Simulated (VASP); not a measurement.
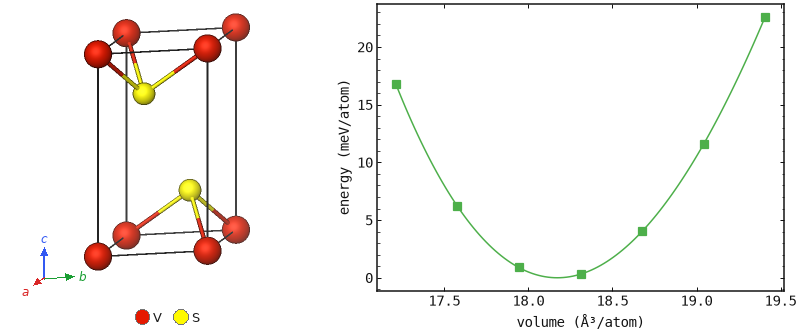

Plotted: energy against volume for VS₂, space group P-3m1 (No. 164). The conventional cell is drawn beside the plot.

Starting cell:
```
CELL_PARAMETERS angstrom
3.26967 0.00000 0.00000
-1.63483 2.83161 0.00000
0.00000 0.00000 5.93307
ATOMIC_POSITIONS crystal
V 0.00000 0.00000 0.00000
S 0.33333 0.66667 0.23938
S 0.66667 0.33333 0.76062
```

Method: plane-wave DFT, collinear spins; energies at scaled volumes of the given cell, shape and fractions fixed, counted from the fit's minimum, third-order Birch-Murnaghan fit (VASP 6.6.1). Level: PBE, collinear spin.

- k mesh: 9×9×5
- occupations: Fermi–Dirac
- smearing width: 0.05 eV
- potentials: VASP PAW PBE potentials, recommended
- wave cutoff: 520 eV

This calculation gives: equilibrium volume 18.17 Å³/atom and bulk modulus 96.5 GPa.

Now S is replaced by Se on all its sites, which gives VSe₂ in the same structure. What happens?

The equilibrium volume rises from 18.17 to 20.62 Å³/atom (+13 %) and the bulk modulus falls from 96.5 to 84.5 GPa (−12 %).

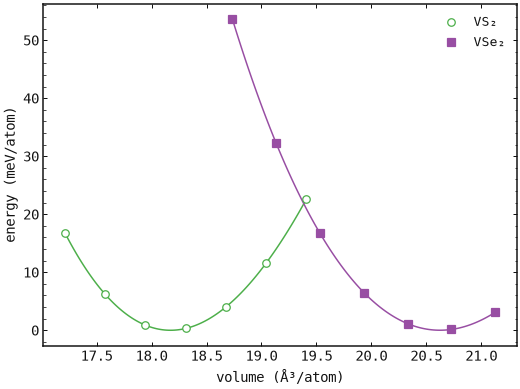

The two results together.

For both, limits of the calculation: the atomic fractions, and in a volume scan the shape, are frozen while scaling, which makes layered, chain and framework solids too stiff.

V0 and the bulk modulus come from third-order Birch–Murnaghan fits.

Wall times with 3 atoms in the input: PBE single point (2 runs), 98 s to 1.8 min each; PBE equation of state (14 runs), 91 s to 16 min each. They ran on one MPI rank of AMD EPYC 9R45 (Zen 5) or Intel Xeon Platinum 8488C (Sapphire Rapids). Launch command: `mpirun -np 1 vasp_std > vasp.out`. Each time covers all that its run computed. The hosts were shared with other jobs, which can slow a run.
